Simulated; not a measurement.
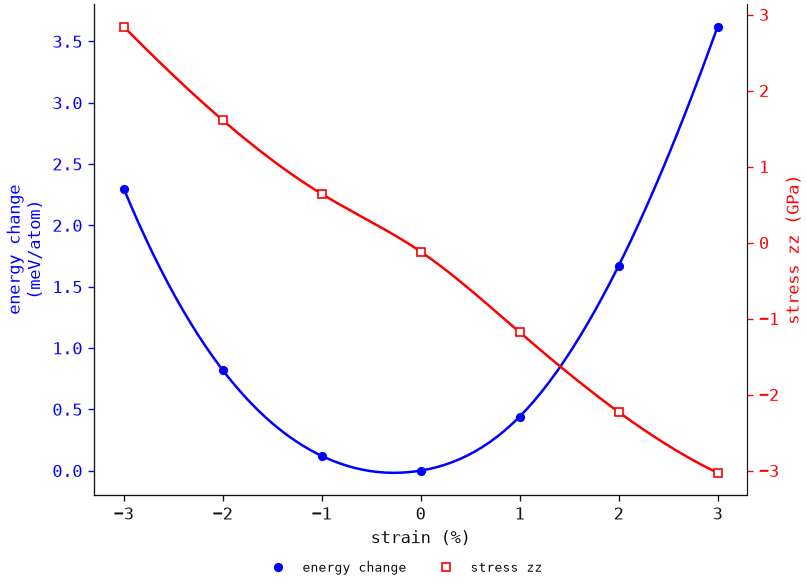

Method: energy, stress and cell of a relaxed crystal along a series of strains, atoms and what the cell freedom names relaxed within the symmetry; stress is positive in compression; plane waves with PAW datasets, Γ-centred k mesh; energies extrapolated to zero smearing. Level: PBEsol, no spin polarisation.

- wave cutoff: 420 eV
- k mesh: 14×14×14
- occupations: Gaussian
- smearing width: 0.1 eV
- strain kind: uniaxial along c
- cell freedom: lengths a and b free, angles held

Cell as given: a = 2.859 Å, b = 2.859 Å, c = 2.869 Å, α = 90.00°, β = 90.00°, γ = 90.00°; 2 atoms.

Figure. Energy change and stress zz against strain for AlNi, space group P4/mmm (No. 123).

The energy change is 2.30 meV/atom at strain −3 % and 3.62 meV/atom at 3 %; the lowest computed point is at strain 0 % (0.00 meV/atom). The stress zz falls from 2.84 GPa at strain −3 % to −3.03 GPa at 3 %, and changes sign near 0 %. The solid is metallic at every point.

Note: given cell holds a small stress on this mesh; no spin polarisation, a magnetic state may lie lower.

One of the inputs:
```
crystal:
  lattice:
    - [2.8586048671, 0.0, 0.0]
    - [0.0, 2.8586048671, 0.0]
    - [0.0, 0.0, 2.869408886]
  atoms:
    - { symbol: Al, position: [0.0, 0.0, 0.0] }
    - { symbol: Ni, position: [0.5, 0.5, 0.5] }
basis:
  ecutwfc: 420
kpoints:
  mp_grid: { grid: [14, 14, 14] }
hamiltonian:
  xc: pbesol
scf:
  occupations: { method: gaussian, width: 0.1 }
output:
  forces: true
  stress: true
  eigenvalues: true
```

Wall times with 2 atoms in the input: PBEsol single point, 8.3 s; PBEsol cell relaxation (6 runs), 39 to 41 s each. They ran on one thread (processor not recorded). Each time covers all that its run computed. The program was a development build.
